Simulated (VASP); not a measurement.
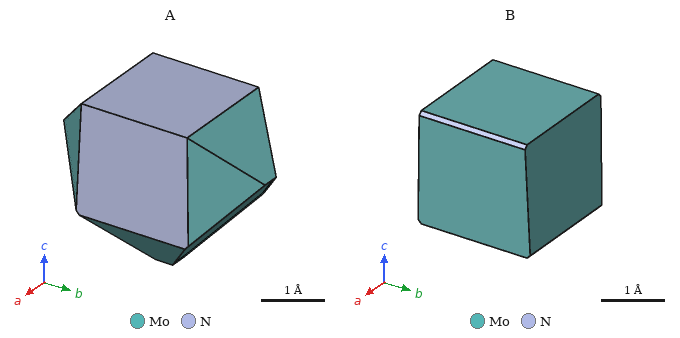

Computed Voronoi cells of the 2 sites of this structure, drawn to one scale and in one orientation; each face has the colour of the neighbour behind it.

Mo2N, space group I4_1/amd:1 (No. 141), a = 4.200 Å, b = 4.200 Å, c = 8.000 Å, α = 90.00°, β = 90.00°, γ = 90.00°

```json
{"site": "Mo", "Wyckoff": "8e", "x": "0.5000", "y": "0.5000", "z": "0.2420"}
{"site": "N", "Wyckoff": "4a", "x": "0.0000", "y": "0.5000", "z": "0.2500"}
```

Source: an entry of the Crystallography Open Database, as set up for an electronic-structure calculation.

Question: Which cell belongs to which site?

Answer: A is Mo (13 faces above 1 % of the solid angle, 13.1 Å³, facing Mo 51 %, N 49 %); B is N (6 faces above 1 % of the solid angle, 9.1 Å³, mostly facing Mo).

Time and hardware: the PBE single point behind this (6 atoms in its input) needed 4.7 min (wall time) on one MPI rank of Intel Xeon Platinum 8488C (Sapphire Rapids). The host was shared with other jobs, which can slow a run.
